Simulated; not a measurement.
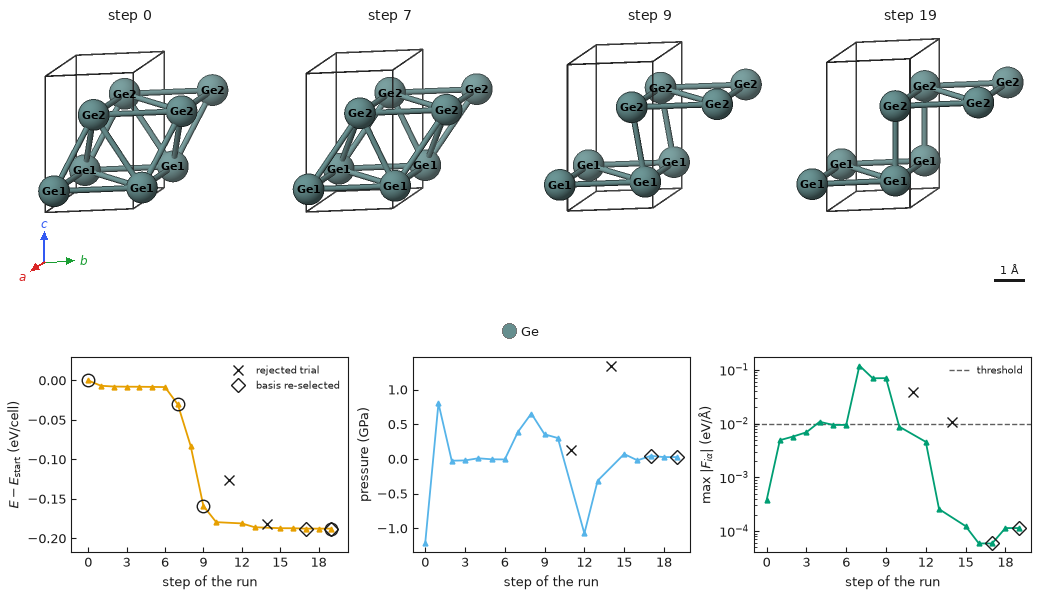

Frames of a relaxation of solid Ge (set up in Cmcm), marked on the history of the run. The picture is a ball-and-stick view of the cell of the calculation, reduced to other axes, repeated 2 × 2 × 1 with one cell outlined, seen slightly off an axis. Lengths and directions refer to the drawn axes.

The run lets cell and atoms move.

Method: Kohn-Sham DFT of a periodic cell, LDA, built-in PAW.

The input:
```yaml
crystal:
  lattice:
    - [1.488052925, -2.59468961, 0.0]
    - [1.488052925, 2.59468961, 0.0]
    - [0.0, 0.0, 4.72759579]
  atoms:
    - { symbol: Ge, position: [0.33344663, 0.66655337, 0.25] }
    - { symbol: Ge, position: [0.66655337, 0.33344663, 0.75] }
hamiltonian:
  xc: lda
  pseudopotentials: { kind: paw }
kpoints:
  mp_grid: { grid: [10, 10, 6] }
scf:
  occupations: { method: fermi_dirac, width: 0.05 }
output:
  forces: true
  stress: true
  eigenvalues: true
  write_density: true
  write_potential: true
  elf: true
  volumetric_format: npy
relax:
  f_tol: 0.01
  max_steps: 40
  cell: { stress_tol: 0.05 }
```

Command:
```bash
dft run input.yaml --threads 2 --pin off --max-ram 5632MiB --backend cpu --events-out ev --progress --plain --runs-dir out
```

What happens along the run?

Answer. The largest moves relative to the cell, 0.82 Å, are those of Ge1 and Ge2. Ge1 goes along [−1 −2 0]. The volume changes by −1.8 %, with a 2.976 → 2.828 Å (−5.0 %), b 2.991 → 2.828 Å (−5.5 %), c 4.728 → 5.175 Å (+9.5 %), γ 119.8° → 120.0°. Near-neighbour distances that change, for instance: Ge1–Ge2 2.924 → 3.833 Å, Ge1–Ge2 (another image) 2.928 → 2.587 Å, Ge1–Ge1 2.991 → 2.828 Å. Within 0.06 Å the space group is P6_3/mmc at the start and P6/mmm at the end; at a tighter tolerance it can be lower. Over 15 accepted moves (19 points after the start) the energy falls by 0.188 eV per cell of the calculation. Largest force component: 0.00038 eV/Å at the start, 0.00011 eV/Å at the end. Pressure: −1.22 GPa at the start and 0.03 GPa at the end. The line search rejected the trial steps at points 11, 14 of the run, counted from 0. At 2 points the geometry stayed and the basis and grid were re-selected for the new cell (energy shift of 0.5 meV per cell of the calculation at most each time). The run took 36 s on 2 threads of Intel(R) Xeon(R) 6975P-C (Granite Rapids), with other jobs on the host, peak memory 0.39 GiB. Energy changes below include the shifts from bases selected anew. From step 0 to 7: Ge atoms move most (0.22 Å), volume −2.1 %, energy −30.4 meV per cell of the calculation. From step 7 to 9: Ge atoms move most (0.38 Å), volume +0.3 %, energy −0.129 eV per cell of the calculation. From step 9 to 19: Ge atoms move most (0.23 Å), energy −28.7 meV per cell of the calculation.

| step | E − E(0), meV/atom | largest force component, eV/Å | pressure, GPa | volume, Å³/atom | note |
| --- | --- | --- | --- | --- | --- |
| 0 | 0.00 | 0.0004 | -1.22 | 18.253 |  |
| 1 | -3.37 | 0.0049 | 0.80 | 17.755 |  |
| 2 | -3.85 | 0.0058 | -0.02 | 17.933 |  |
| 3 | -3.95 | 0.0069 | -0.02 | 17.929 |  |
| 4 | -3.99 | 0.0108 | 0.01 | 17.913 |  |
| 5 | -4.08 | 0.0095 | 0.00 | 17.917 |  |
| 6 | -4.19 | 0.0095 | -0.01 | 17.915 |  |
| 7 | -15.18 | 0.1201 | 0.39 | 17.873 |  |
| 8 | -41.30 | 0.0699 | 0.66 | 17.882 |  |
| 9 | -79.47 | 0.0703 | 0.36 | 17.924 |  |
| 10 | -89.72 | 0.0088 | 0.30 | 17.958 |  |
| 11 | -63.34 | 0.0393 | 0.13 | 18.056 | rejected |
| 12 | -90.52 | 0.0046 | -1.07 | 18.186 |  |
| 13 | -92.93 | 0.0003 | -0.31 | 17.983 |  |
| 14 | -90.67 | 0.0106 | 1.35 | 17.653 | rejected |
| 15 | -93.55 | 0.0001 | 0.07 | 17.897 |  |
| 16 | -93.58 | 0.0001 | -0.02 | 17.915 |  |
| 17 | -93.81 | 0.0001 | 0.05 | 17.915 | same geometry, new basis |
| 18 | -93.82 | 0.0001 | 0.03 | 17.919 |  |
| 19 | -93.82 | 0.0001 | 0.03 | 17.919 | same geometry, new basis |
